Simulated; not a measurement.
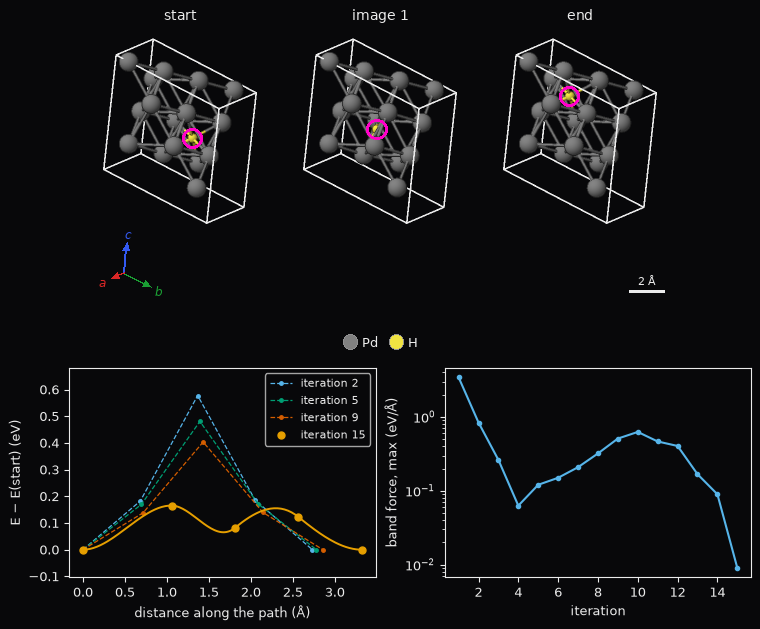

NEB run on a defect cell of composition HPd16 (17 atoms in the cell). Images are numbered from 0 (start) to 4 (end). The plot follows the band through its iterations. The picture is a ball-and-stick view of the simulation cell (origin moved), seen slightly off an axis. The moving atom is ringed, with any periodic copies. Bonds to atoms that aren't drawn are left out.

Theory: DFT PBE, scalar-relativistic, plane waves, PAW. Run with plane-wave cutoff 420 eV; k-point mesh 4 × 4 × 4; Gaussian smearing 0.1 eV; 3 movable images; climbing image.

How did the profile develop, and is the result final?

The run is converged, with reservations. The band converged in 15 iterations. The largest component of the band force went from 3.4 to 0.009 eV/Å. The climbing image converged on the top of the path. Its curvatures weren't checked. The first iteration put the highest image at 1.249 eV. The two ends have the same energy, and the highest point, image 1, lies 0.165 eV above the start. The profile has 2 maxima (images 1, 3) with a dip at image 2 (+0.082 eV), so the process runs in steps.

Limits of the set-up: the periodic images lie only 6.8 Å apart, so the values are limited by the cell's size.

Cost: 16 min on 8 threads of Intel(R) Xeon(R) Processor @ 2.70GHz, with other jobs on the host, peak memory 4.8 GiB.
